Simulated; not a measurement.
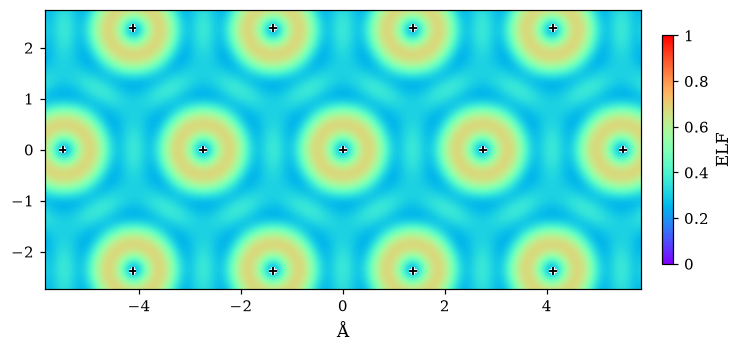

The ELF on a plane through atoms (crosses mark nuclei in the plane).

The calculation used DFT, PBEsol, PAW with the program's default frozen-core files, scalar-relativistic.

Candidates:
A. Hf, a = 3.66 Å, b = 3.66 Å, c = 3.66 Å, α = 90.00°, β = 90.00°, γ = 90.00°. Space group Im-3m; computed pressure about −12 GPa in this cell.
B. RbCl, a = 4.68 Å, b = 4.68 Å, c = 6.55 Å, α = 90.00°, β = 90.00°, γ = 90.00°. Space group I4/mmm; changed on purpose from its base cell (equal xx and yy strain of +1 %, PAW files).
C. Ir, a = 3.89 Å, b = 3.89 Å, c = 3.89 Å, α = 90.00°, β = 90.00°, γ = 90.00°. Space group Fm-3m; computed pressure about −16 GPa in this cell; computed without spin polarisation.

> Which system is this?

Candidate C: Ir on the (111) plane of the conventional cell, which holds Ir. Ir–Ir (2.75 Å): the ELF is about 0.35 at the midpoint.

Run times: 3 timed runs behind this took 3.4 to 5.4 s of wall time each, on one thread of Arm Neoverse V2. Launch command: `dft run input.yaml --threads 1 --pin off --max-ram 3072MiB --backend cpu --events-out ev --progress --plain --runs-dir out`. The hosts were shared, and the program was a development build.
